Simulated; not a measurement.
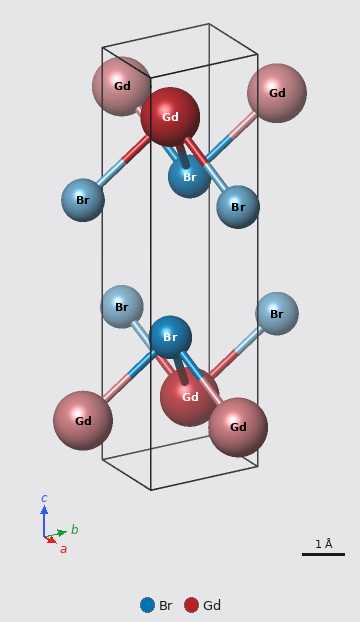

**Figure 1.** The structure as given in the input (ball-and-stick view of the cell of the calculation, seen slightly off an axis; neighbours outside the cell are drawn fainter). Near neighbours in the crystal (not all of them lie inside the picture): Br has 3 Gd at 2.95 Å; Gd has 3 Br at 2.95 Å.

Geometry relaxation of GdBr (part 1 of 3)

System: GdBr (P-3m1, 4 atoms in the cell).
Method: DFT r2SCAN+U, scalar-relativistic, plane waves, PAW, Ueff = 4 eV on Gd f, spin-polarised.

The structure derives from a Materials Project entry. It belongs to a series of runs on one base structure; here: volume 33.295 Å³/atom. Figures and captions count atoms from 1; the log counts them from 0 in places.

## Input file
```yaml
crystal:
  lattice:
    - [3.8706678771, 0.0, 0.0]
    - [-1.9353339386, 3.3520967111, 0.0]
    - [0.0, 0.0, 10.2645664493]
  atoms:
    - { symbol: Br, position: [0.6666666667, 0.3333333333, 0.3268689858] }
    - { symbol: Br, position: [0.3333333333, 0.6666666667, 0.6731310142] }
    - { symbol: Gd, position: [0.6666666667, 0.3333333333, 0.8614206853], spin: 8.11 }
    - { symbol: Gd, position: [0.3333333333, 0.6666666667, 0.1385793147], spin: 8.11 }
basis:
  ecutwfc: 500
  ecutrho_ratio: 4
kpoints:
  mp_grid: { grid: [8, 8, 4] }
hamiltonian:
  xc: r2scan
  hubbard:
    sites:
      - { species: Gd, l: f, u_eff: 4.0, starting_ns: start.occupation_matrices }
    ns_hold: { iters: 6 }
scf:
  occupations: { method: gaussian, width: 0.05 }
  lower_state_search: "off"
output:
  forces: true
  stress: true
  eigenvalues: true
  populations: true
magnetization:
  spin_polarized: true
relax:
  f_tol: 0.01
  max_steps: 40
  cell: { stress_tol: 0.1, fix: [volume] }
```

Run on 4 threads of Intel Xeon (Sapphire Rapids), 16 GiB of memory available, shared host.

Run as:
```bash
dft run input.yaml --threads 4 --pin off --max-ram 6144MiB --backend cpu --events-out ev --progress --plain --runs-dir out
```

## What the program printed
```
Br: projections on atomic orbitals take those of the free atom [Ar 3d10] 4s2 4p5, of charge +0.00 (hamiltonian.pseudopotentials.projection_atoms); the dataset's partial waves leave at most 2.8e-6 of an orbital's norm unspanned inside its sphere
Gd: projections on atomic orbitals take those of the free atom [Kr 4d10] 4f7 5s2 5p6 5d1 6s2, of charge +0.00 (hamiltonian.pseudopotentials.projection_atoms); the dataset's partial waves leave at most 2.5e-4 of an orbital's norm unspanned inside its sphere
hamiltonian.hubbard.sites[].starting_ns: atoms 2, 3 take their starting occupation matrices from start.occupation_matrices, whose run converged (SHA-256 )
Engine: dft, x86_64-unknown-linux-gnu
Pseudopotentials: kind: paw
Pseudopotential: Br, paw, valence charge 7, recommended cutoff 500 eV (meta_gga), Br.paw
Pseudopotential: Gd, paw, valence charge 18, recommended cutoff 500 eV (meta_gga), Gd.paw
Functional definition: r2SCAN
  parameter k0 = 0.174
  parameter k1 = 0.065
  parameter a1 = 4.9479
  exchange = r2scan_x(k0 = k0, k1 = k1, a1 = a1)
  correlation = r2scan_c
Crystal: 4 atoms, lattice volume = 133.181 Å³
Basis set: ecut = 500 eV, 3355 PW (Γ), exchange–correlation on 120×120×300 points (64 copies of the dense FFT grid, shifted against one another)
Bands: 40, of which v1, the nominal top of the filled ones, is band 25 counted from 1 (24 counted from 0)
Symmetry: 12 space group operations
Space group: P-3m1 (ITA 164), of the structure as read, at distance tolerance 5.1e-5 Å
Magnetic group: BNS 164.85 (UNI 1315), of the structure as read, at distance tolerance 5.1e-5 Å
k-points: 35 of 256
Non-local potential: Br, projectors of the file, l = 0: 2, l = 1: 2, l = 2: 2
Non-local potential: Gd, projectors of the file, l = 0: 3, l = 1: 2, l = 2: 2, l = 3: 3
PAW form: soft (Blöchl's): semilocal exchange-correlation on the pseudo side does not see the compensation charge
PAW frozen core: Br, regenerated for the run's functional (the file was generated under x = pbe(κ = 0.804, μ = 0.2195149727645171), c = pbe(β = 0.06672455060314922))
PAW frozen core: Gd, regenerated for the run's functional (the file was generated under x = pbe(κ = 0.804, μ = 0.2195149727645171), c = pbe(β = 0.06672455060314922))
PAW one-centre angular grid: Br, 302 points (default); XC on 160 Gauss nodes
PAW one-centre angular grid: Gd, 2702 points (default); XC on 224 Gauss nodes
Initial density: superposition of atomic densities (chi_scale 0.1, normalization cell, long waves kept whole (reshape's long-wave potential 2.09 eV rms))
Starting moments: Σ|m| = 16.22 μB on 2 of 4 sites
Initial wavefunctions: pseudopotential atomic-orbital guess
Functional: x = r2scan, c = r2scan; τ floored in thin density (d = 2e-4 eV/Å³)
SCF iter   1: F=—  HF=-24311.057948 eV  |F-HF|=—  |Δ(HF+E_count)|=         —  Δρ=2.04e-1 (↑1.77e-1 ↓2.04e-1)  dr2=8.26e2  dr2_τ=2.03e0  dr2_m=5.21e0  M=12.437 μB ∫|m|=12.438 μB  β_m=0.30  ethr=3.10e-3  ⟨swp⟩=8.5  Hψ=13577  notcnv=0  defer=1
preconditioner: auto → Kerker (q_TF=auto, 2.317 Å⁻¹)  [metal: Δε(μ)=0.009 eV  Ē_g=7.664 eV  σ=0.050 eV  W_gap=0.11  n_scr=36 (ndim 8)  ℏωp=18.8 eV  f_vac=0.058  D(μ)=54.95/eV (n_scr^D=1456)]
spin=Collinear: Kerker preconditioning applied to the charge; magnetization (m = ρ↑ − ρ↓) channel mixes plain (no charge-response kernel on spin).
SCF iter   2: F=—  HF=-24299.301851 eV  |F-HF|=—  |Δ(HF+E_count)|=    1.18e1  Δρ=2.17e-1 (↑5.66e-2 ↓2.17e-1)  dr2=1.09e2  dr2_τ=7.52e-1  dr2_m=1.37e1  M=13.825 μB ∫|m|=14.631 μB  β_m=1.00  ethr=3.10e-3  ⟨swp⟩=8.0  Hψ=11054  notcnv=0  defer=305  κ⁻¹=1.0e0(r=1)
SCF iter   3: F=—  HF=-24277.289036 eV  |F-HF|=—  |Δ(HF+E_count)|=    2.20e1  Δρ=8.90e-2 (↑6.21e-2 ↓8.90e-2)  dr2=4.50e1  dr2_τ=2.52e-1  dr2_m=6.27e0  M=15.190 μB ∫|m|=15.696 μB  β_m=1.00  ethr=3.10e-3  ⟨swp⟩=5.3  Hψ=10470  notcnv=0  defer=234  κ⁻¹=3.6e-2(r=2)
SCF iter   4: F=—  HF=-24275.952474 eV  |F-HF|=—  |Δ(HF+E_count)|=    1.34e0  Δρ=3.03e-2 (↑2.42e-2 ↓3.03e-2)  dr2=2.39e1  dr2_τ=3.69e-2  dr2_m=7.36e-2  M=14.913 μB ∫|m|=15.149 μB  β_m=0.30  ethr=3.10e-3  ⟨swp⟩=4.3  Hψ=7494  notcnv=0  defer=236  κ⁻¹=6.6e-4(r=3)
SCF iter   5: F=—  HF=-24280.012466 eV  |F-HF|=—  |Δ(HF+E_count)|=    4.06e0  Δρ=2.90e-2 (↑2.90e-2 ↓1.93e-2)  dr2=6.20e0  dr2_τ=3.31e-2  dr2_m=5.06e-1  M=15.781 μB ∫|m|=15.981 μB  β_m=1.00  ethr=3.10e-3  ⟨swp⟩=4.3  Hψ=7059  notcnv=0  defer=238  κ⁻¹=2.3e-4(r=4)
SCF iter   6: F=—  HF=-24280.860998 eV  |F-HF|=—  |Δ(HF+E_count)|=   8.49e-1  Δρ=2.01e-2 (↑2.01e-2 ↓1.11e-2)  dr2=2.10e0  dr2_τ=5.45e-3  dr2_m=8.51e-2  M=15.990 μB ∫|m|=16.141 μB  β_m=1.00  ethr=3.10e-3  ⟨swp⟩=4.0  Hψ=6646  notcnv=0  defer=232  κ⁻¹=1.5e-4(r=5)
SCF iter   7: F=—  HF=-24282.032258 eV  |F-HF|=—  |Δ(HF+E_count)|=    1.17e0  Δρ=1.38e-2 (↑1.38e-2 ↓6.50e-3)  dr2=5.32e-1  dr2_τ=1.10e-2  dr2_m=3.76e-2  M=15.999 μB ∫|m|=16.143 μB  β_m=1.20  ethr=3.10e-3  ⟨swp⟩=4.1  Hψ=6265  notcnv=0  defer=233
Mixer restart at iter 7: flushing history
spin-set hold released at iteration 7 (site moments contracting): the magnetisation degrees of freedom join the quasi-Newton model from the next iteration; the mixer history was flushed
SCF iter   8: F=-24283.575657 eV  HF=-24282.652969 eV  |F-HF|=9.23e-1  |Δ(HF+E_count)|=         —  Δρ=8.47e-3 (↑6.54e-3 ↓8.47e-3)  dr2=3.89e-1  dr2_τ=4.16e-3  dr2_m=2.44e-3  M=16.000 μB ∫|m|=16.147 μB  β_m=1.20  ethr=1.06e-3  ⟨swp⟩=2.8  Hψ=4163  notcnv=0  defer=225
SCF iter   9: F=-24283.623302 eV  HF=-24283.184960 eV  |F-HF|=4.38e-1  |Δ(HF+E_count)|=   5.32e-1  Δρ=6.33e-3 (↑5.69e-3 ↓6.33e-3)  dr2=2.89e-1  dr2_τ=2.31e-3  dr2_m=5.71e-4  M=16.000 μB ∫|m|=16.143 μB  β_m=1.20  ethr=7.79e-4  ⟨swp⟩=2.5  Hψ=4335  notcnv=0  defer=223  κ⁻¹=1.0e0(r=1)
SCF iter  10: F=-24283.681072 eV  HF=-24283.605467 eV  |F-HF|=7.56e-2  |Δ(HF+E_count)|=   4.21e-1  Δρ=1.81e-3 (↑1.76e-3 ↓1.81e-3)  dr2=7.25e-2  dr2_τ=5.89e-4  dr2_m=3.68e-4  M=16.000 μB ∫|m|=16.128 μB  β_m=1.20  ethr=5.79e-4  ⟨swp⟩=4.4  Hψ=6862  notcnv=0  defer=225  κ⁻¹=8.5e-3(r=2)
SCF iter  11: F=-24283.690138 eV  HF=-24283.628018 eV  |F-HF|=6.21e-2  |Δ(HF+E_count)|=   2.26e-2  Δρ=1.89e-3 (↑1.40e-3 ↓1.89e-3)  dr2=5.84e-2  dr2_τ=2.44e-4  dr2_m=1.74e-4  M=16.000 μB ∫|m|=16.129 μB  β_m=1.20  ethr=1.45e-4  ⟨swp⟩=1.8  Hψ=3641  notcnv=0  defer=223  κ⁻¹=3.7e-3(r=3)
SCF iter  12: F=-24283.709058 eV  HF=-24283.622310 eV  |F-HF|=8.67e-2  |Δ(HF+E_count)|=   5.71e-3  Δρ=1.03e-3 (↑8.47e-4 ↓1.03e-3)  dr2=1.20e-2  dr2_τ=2.88e-4  dr2_m=2.32e-4  M=16.000 μB ∫|m|=16.139 μB  β_m=1.20  ethr=1.17e-4  ⟨swp⟩=3.5  Hψ=6224  notcnv=0  defer=226  κ⁻¹=9.2e-4(r=4)
SCF iter  13: F=-24283.715026 eV  HF=-24283.642206 eV  |F-HF|=7.28e-2  |Δ(HF+E_count)|=   1.99e-2  Δρ=1.03e-3 (↑7.11e-4 ↓1.03e-3)  dr2=6.92e-3  dr2_τ=2.70e-4  dr2_m=1.23e-4  M=16.000 μB ∫|m|=16.137 μB  β_m=1.20  ethr=2.41e-5  ⟨swp⟩=2.4  Hψ=4558  notcnv=0  defer=222  κ⁻¹=8.7e-4(r=5)
SCF iter  14: F=-24283.726332 eV  HF=-24283.725328 eV  |F-HF|=1.00e-3  |Δ(HF+E_count)|=   8.31e-2  Δρ=5.35e-4 (↑4.88e-4 ↓5.35e-4)  dr2=2.91e-3  dr2_τ=1.41e-5  dr2_m=1.24e-5  M=16.000 μB ∫|m|=16.130 μB  β_m=1.20  ethr=1.38e-5  ⟨swp⟩=2.2  Hψ=5469  notcnv=0  defer=222  κ⁻¹=8.7e-4(r=6)
SCF iter  15: F=-24283.726554 eV  HF=-24283.724827 eV  |F-HF|=1.73e-3  |Δ(HF+E_count)|=   5.01e-4  Δρ=4.47e-4 (↑4.47e-4 ↓3.22e-4)  dr2=1.51e-3  dr2_τ=2.54e-5  dr2_m=1.10e-5  M=16.000 μB ∫|m|=16.128 μB  β_m=1.20  ethr=5.82e-6  ⟨swp⟩=2.1  Hψ=5406  notcnv=0  defer=222  κ⁻¹=4.1e-4(r=7)
SCF iter  16: F=-24283.727788 eV  HF=-24283.727466 eV  |F-HF|=3.23e-4  |Δ(HF+E_count)|=   2.64e-3  Δρ=1.49e-4 (↑1.30e-4 ↓1.49e-4)  dr2=2.40e-4  dr2_τ=1.65e-6  dr2_m=5.13e-6  M=16.000 μB ∫|m|=16.129 μB  β_m=1.20  ethr=3.02e-6  ⟨swp⟩=2.0  Hψ=4900  notcnv=0  defer=222  κ⁻¹=1.1e-4(r=8)
SCF iter  17: F=-24283.727925 eV  HF=-24283.727926 eV  |F-HF|=1.52e-6  |Δ(HF+E_count)|=   4.61e-4  Δρ=1.31e-4 (↑1.29e-4 ↓1.31e-4)  dr2=1.09e-4  dr2_τ=8.25e-7  dr2_m=7.29e-7  M=16.000 μB ∫|m|=16.129 μB  β_m=1.20  ethr=4.80e-7  ⟨swp⟩=2.0  Hψ=4651  notcnv=0  defer=222  κ⁻¹=7.9e-5(r=8)
SCF iter  18: F=-24283.727971 eV  HF=-24283.727969 eV  |F-HF|=2.36e-6  |Δ(HF+E_count)|=   4.25e-5  Δρ=7.74e-5 (↑7.74e-5 ↓6.78e-5)  dr2=2.93e-5  dr2_τ=3.03e-7  dr2_m=1.07e-6  M=16.000 μB ∫|m|=16.129 μB  β_m=1.20  ethr=2.19e-7  ⟨swp⟩=2.7  Hψ=5486  notcnv=0  defer=222  κ⁻¹=1.2e-4(r=8)
SCF iter  19: F=-24283.727646 eV  HF=-24283.727685 eV  |F-HF|=3.90e-5  |Δ(HF+E_count)|=   2.83e-4  Δρ=3.94e-5 (↑2.95e-5 ↓3.94e-5)  dr2=8.82e-6  dr2_τ=6.54e-8  dr2_m=4.35e-7  M=16.000 μB ∫|m|=16.129 μB  β_m=1.20  ethr=5.87e-8  ⟨swp⟩=2.0  Hψ=4447  notcnv=0  defer=222  κ⁻¹=4.9e-5(r=8)
SCF iter  20: F=-24283.727654 eV  HF=-24283.727677 eV  |F-HF|=2.32e-5  |Δ(HF+E_count)|=   8.38e-6  Δρ=2.28e-5 (↑2.28e-5 ↓1.99e-5)  dr2=2.55e-6  dr2_τ=6.80e-8  dr2_m=5.86e-8  M=16.000 μB ∫|m|=16.129 μB  β_m=1.20  ethr=1.76e-8  ⟨swp⟩=3.0  Hψ=4385  notcnv=0  defer=222  κ⁻¹=3.0e-4(r=8)
SCF iter  21: F=-24283.727656 eV  HF=-24283.727658 eV  |F-HF|=2.16e-6  |Δ(HF+E_count)|=   1.89e-5  Δρ=1.65e-5 (↑1.65e-5 ↓1.12e-5)  dr2=7.28e-7  dr2_τ=9.96e-9  dr2_m=5.06e-8  M=16.000 μB ∫|m|=16.129 μB  β_m=1.20  ethr=5.10e-9  ⟨swp⟩=2.6  Hψ=4400  notcnv=0  defer=222  κ⁻¹=1.2e-4(r=8)
SCF iter  22: F=-24283.727657 eV  HF=-24283.727657 eV  |F-HF|=9.63e-8  |Δ(HF+E_count)|=   1.50e-6  Δρ=7.56e-6 (↑7.56e-6 ↓6.20e-6)  dr2=2.80e-7  dr2_τ=2.73e-9  dr2_m=6.32e-9  M=16.000 μB ∫|m|=16.129 μB  β_m=1.20  ethr=1.46e-9  ⟨swp⟩=3.0  Hψ=4617  notcnv=0  defer=222  κ⁻¹=1.1e-4(r=8)
SCF iter  23: F=-24283.727657 eV  HF=-24283.727657 eV  |F-HF|=1.98e-7  |Δ(HF+E_count)|=   4.63e-7  Δρ=5.04e-6 (↑4.79e-6 ↓5.04e-6)  dr2=1.51e-7  dr2_τ=9.67e-10  dr2_m=1.40e-9  M=16.000 μB ∫|m|=16.129 μB  β_m=1.20  ethr=5.60e-10  ⟨swp⟩=2.7  Hψ=4509  notcnv=0  defer=222  κ⁻¹=2.4e-5(r=8)
SCF iter  24: F=-24283.727657 eV  HF=-24283.727658 eV  |F-HF|=7.06e-7  |Δ(HF+E_count)|=   5.02e-7  Δρ=2.49e-6 (↑2.44e-6 ↓2.49e-6)  dr2=3.19e-8  dr2_τ=3.86e-10  dr2_m=2.42e-9  M=16.000 μB ∫|m|=16.129 μB  ethr=2.00e-10  ⟨swp⟩=15.2  Hψ=17252  notcnv=0
SCF 1 converged in 24 iterations: F = -24283.727657 eV  dr2 = 3.19e-8
  greatest PAW one-centre occupation: 0.991 electrons in one spin orbital (limit 2), on the Gd atom at site 3 (counted from 0), in its partial waves of l = 3
relax step   1: F+E_penalty+E_count = -24283.72765681 eV  Δ(F+E_penalty+E_count) = +0.000e0 eV  max|allowed force component| = 2.902e-2 eV/Å  Δτ_max = 0.0000 Å  P = -0.196 GPa  Ω = 133.181 Å³  fix = [volume]  reactions: volume -0.196 GPa  (24 SCF iters, dr2 threshold 1.00e-7 eV, accepted)
Basis set: ecut = 500 eV, 3379 PW (Γ), exchange–correlation on 120×120×300 points (64 copies of the dense FFT grid, shifted against one another)
Initial density: handed on by an earlier stage of this run
Starting moments: Σ|m| = 16.22 μB on 2 of 4 sites; this step starts from the density that it was given
Initial wavefunctions: those handed on with the density
iter 1 solved again at ethr=1.06e-5 eV; its pass at ethr=3.10e-3 eV (dr2=5.32e-3 eV) is discarded
```

The r2SCAN+U fixed-volume relaxation behind this (4 atoms in its input) took 85 s of wall time on 4 threads of Intel Xeon Platinum 8488C (Sapphire Rapids). The machine was shared, and the program was a development build.
